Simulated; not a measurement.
```
Ca Al Si H
1.0
     4.12350    0.00000    0.00000
    -2.06175    3.57105    0.00000
     0.00000    0.00000    4.49458
Ca Al Si H
1 1 1 1
Cartesian
  0.0000 0.0000 4.4438
  2.0618 1.1903 2.0533
  0.0000 2.3807 2.6925
  2.0618 1.1903 0.3239
```

Space group P3m1; a structure from a database of computed crystals, not necessarily the ambient phase; changed on purpose from its base cell (mode 4 frozen in at +0.148 Å, equal normal strain along x, y and z +0.0083); not relaxed (largest force 0.6 eV/Å).

These are results of DFT LDA, scalar-relativistic, plane waves, PAW, not measurements.

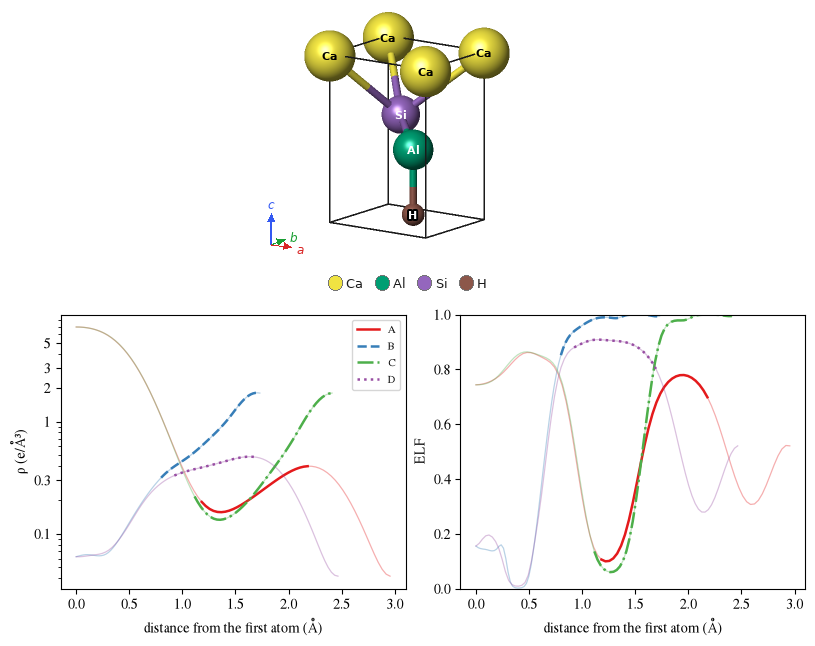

CaAlSiH. Valence pseudo-density and ELF along straight lines between neighbouring atoms. Thin, pale parts lie inside the atomic spheres. The structure is drawn too.

The density is the valence pseudo-density of a PAW calculation; it isn't the true density close to the nuclei.

**Which curve belongs to which contact (Al–H, Al–Si, Ca–H and Ca–Si)? The first atom named is at distance zero.**

Curve A: Ca–Si (2.96 Å): the density is about 0.17 e/Å³ at the midpoint; the ELF peaks at about 0.80 in the valence shell of Si, 1.0 Å from its nucleus, and is about 0.30 at the midpoint. Curve B: Al–H (1.73 Å): ρ is about 0.36 e/Å³ halfway; the ELF climbs to about 1 towards the hydrogen. Curve C: Ca–H (2.41 Å): ρ is about 0.16 e/Å³ halfway; the ELF climbs to about 1 towards the hydrogen. Curve D: Al–Si (2.46 Å): ρ is about 0.4 e/Å³ halfway; the ELF peaks at about 0.90 between the atoms.

The LDA single point behind this (4 atoms in its input) took 5.9 s of wall time on one thread of Intel Xeon 6975P-C (Granite Rapids), with a peak memory of 0.45 GiB. Launch command: `dft run input.yaml --threads 1 --pin off --max-ram 2048MiB --backend cpu --events-out ev --progress --plain --runs-dir out`. The host was shared, and the program was a development build.
